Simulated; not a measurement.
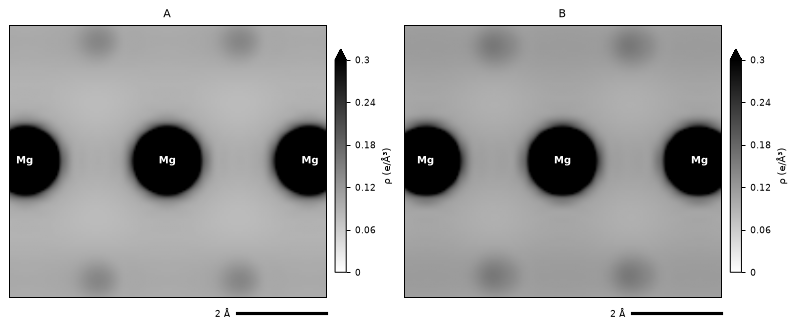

Mg. The valence pseudo-density of two cells that differ in size, on the (100) plane of each (indices in the axes of the calculation cell), at one length scale and on one colour scale; one has 21.4 and the other 24.2 Å³ an atom.

Space group P6₃/mmc.

All numbers below come from DFT PBEsol, scalar-relativistic, plane waves, PAW.

Core electrons are frozen (PAW), and the valence fields are smoothed inside the atomic spheres.

Which panel shows the smaller cell, and what does the compression change?

Panel B is the smaller cell, by 11 % in volume. From the larger cell to the smaller, the shortest Mg–Mg contact goes from 3.21 to 3.08 Å, and the density at its midpoint from 0.1 to 0.11 e/Å³; the pressure goes from −2.2 to 2.2 GPa.

Timing: of two timed runs behind this (PBEsol single point; inputs of 2 atoms), the shorter took 7.9 s of wall time and the longer 9 s, on one thread of Arm Neoverse V1. The hosts were shared, so the times are rough. The program was a development build.
